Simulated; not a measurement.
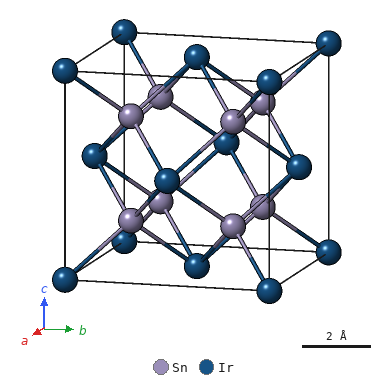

Shown here is a ball-and-stick view of the crystal, taken slightly off an axis. Lines trace the edges of the conventional unit cell.

The bonds drawn are Ir–Sn up to 3.06 Å (cut-off distances).

The composition is Sn$_{2}$Ir.

Structure type?

Answer. Fluorite (CaF₂ type).

What lies around Sn?

Answer. Four Ir in a tetrahedral arrangement at about 2.7 Å.

What is the topology of the bonding, in broad terms?

Answer. The bonds build a three-dimensional framework.

Source of the structure: a structure based on an entry of the Crystallography Open Database. The cell was then strained or its atoms displaced on purpose. It was run through an electronic-structure code as a DFT input.

At this level of theory the run's own cell isn't at rest (compressed, at 8 GPa), so its distances can differ from those at equilibrium, the more so the softer the solid.

The PBE single point behind this (3 atoms in its input) took 6.7 s on one thread of Arm Neoverse V1. Command: `dft run input.yaml --threads 1 --pin off --max-ram 2560MiB --backend cpu --events-out ev --progress --plain --runs-dir out`. The host was shared, and the program was a development build.
